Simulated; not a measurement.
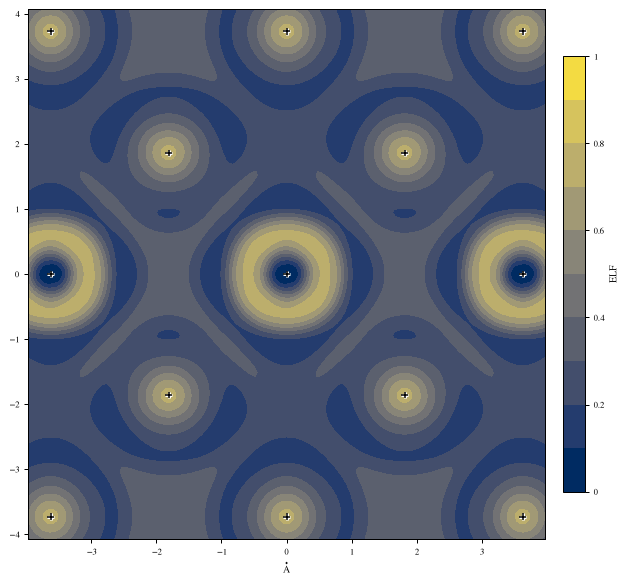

The electron localisation function on a plane through atoms (crosses mark nuclei in the plane).

All numbers below come from Kohn-Sham DFT of a periodic cell, PBEsol, built-in PAW.

Candidates:
A. Re, a = 2.81 Å, b = 2.81 Å, c = 4.55 Å, α = 90.00°, β = 90.00°, γ = 120.00°. Space group P6₃/mmc; computed pressure about −23 GPa in this cell.
B. TaNi3, a = 3.63 Å, b = 3.63 Å, c = 7.46 Å, α = 90.00°, β = 90.00°, γ = 90.00°. Space group I4/mmm; computed pressure about −7 GPa in this cell; the program warned that a starting moment wasn't kept; spin-polarised, but the moments vanished.

**Which candidate gave the map?**

Candidate B: TaNi3 on the (010) plane of the conventional cell, which holds Ta and Ni.

Cost: of two timed runs behind this (PBEsol single point; inputs of 2 to 4 atoms), the shorter needed 2.4 s of wall time and the longer 27 s, on one thread of Intel Xeon at 2.3 GHz. The hosts were shared, so the times are rough. The program was a development build.
